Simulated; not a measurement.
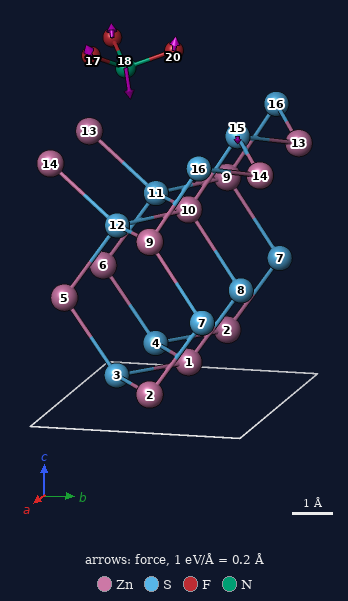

Starting geometry of a slab of composition Zn₈S₈NF₃ (cut from the F-43m phase) with the computed forces as purple arrows. A ball-and-stick model of the cell of the calculation, outlined in the plane, without the vacuum (origin shifted), seen slightly off an axis.

Case: 1 NF3 a cell, donor, over a hollow Zn-Zn-S site. The slab is the (1 1 0) face of ZnS with NF3 on it. 8 atoms are held fixed.

Computed with an electronic-structure code, DFT PBE, scalar-relativistic, plane waves, PAW. (plane-wave cutoff 420 eV; k-point mesh 2 × 3 × 1; occupations gaussian; smearing width 0.05 eV; no spin polarisation; dipole correction; atoms relaxed in a fixed cell; force threshold 0.04 eV/Å; at most 100 steps)

Q: What follows when this structure is relaxed?

A: It isn't relaxed: the largest force vector, on the N atom, is 4.20 eV/Å. The final displacements have little in common with the starting forces (cosine between the two patterns 0.15). An F atom moves most: 1.84 Å along the normal (+c). Largest moves by element: F 1.84 Å, N 1.49 Å. S and Zn stay in place. The lattice vectors keep their values. Near-neighbour distances that change, for instance: F–N 1.351 → 1.401 Å. Bond angles that change, for instance: F–N–F 106.7° → 101.7°. The energy falls by 0.757 eV per cell of the calculation in 12 geometry steps. Largest force component left free by the constraints: 4.1 eV/Å at the start, 0.013 eV/Å at the end. The run took 4 min on 4 threads of Intel(R) Xeon(R) Platinum 8259CL CPU @ 2.50GHz (Skylake/Cascade Lake), on a shared host, peak memory 2.1 GiB.

Limits of the set-up: the periodic images lie only 5.4 Å apart, so the values are limited by the cell's size.
